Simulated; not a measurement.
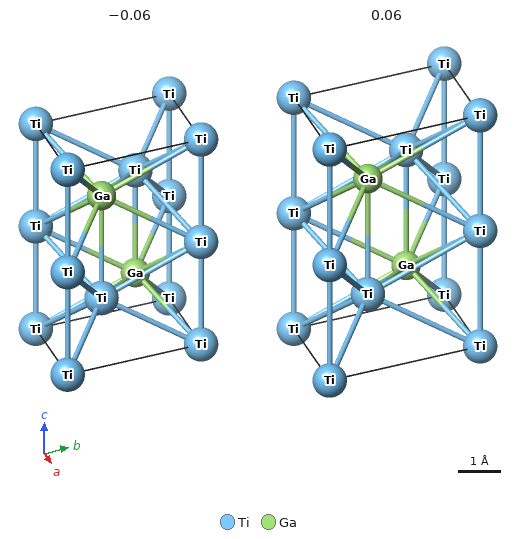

Crystalline Ti$_{2}$Ga (set up in P6_3/mmc), under equal strain along all axes (cell held, atoms fixed by symmetry), with energies (extrapolated to zero smearing) counted from the relaxed crystal, which is the row at zero. The picture shows the first and the last member. Style: ball-and-stick. Shown: the cell of the calculation, slightly off an axis.

Computed with an electronic-structure code: DFT r2SCAN, scalar-relativistic, plane waves, PAW. Set-up: plane-wave cutoff 500 eV; k-point mesh 12 × 12 × 8; occupations gaussian; smearing width 0.1 eV; no spin polarisation.

```
strain  energy (meV/atom)  a (Å)  c (Å)
 −0.06             250.12  4.232  5.128
 −0.04                  ?      ?      ?
 −0.02              24.42  4.412  5.346
   0.0               0.00  4.502  5.456
  0.02              22.06  4.592  5.565
  0.04              82.82  4.682  5.674
  0.06             175.59  4.772  5.783
```

> Fill in the missing row.

A parabola through three neighbouring rows (−0.06, −0.02, 0.0) gives, with Lagrange weights, (0.3333)(250.12) + (1.0000)(24.42) + (−0.3333)(0.00) = 107.78 meV/atom. The calculation gives 104.30 meV/atom (a = 4.322 Å, c = 5.237 Å). The estimate is 3.48 meV/atom too high. From the first member to the last: Ti–Ti 2.759 → 3.111 Å, Ga–Ti 2.759 → 3.111 Å, Ga–Ti 2.564 → 2.891 Å.

The whole series:

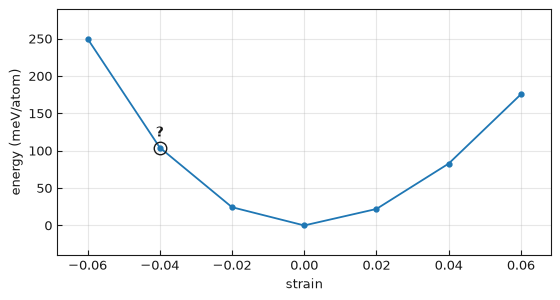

Whether another phase lies lower wasn't checked.

Timing: 7 of the runs behind this (r2SCAN single point; inputs of 6 atoms) took 49 to 74 s of wall time each (median 58 s), on one thread of Arm Neoverse V2. Launch command: `dft run input.yaml --threads 1 --pin off --max-ram 2560MiB --backend cpu --events-out ev --progress --plain --runs-dir out`. The hosts were shared, and the program was a development build.
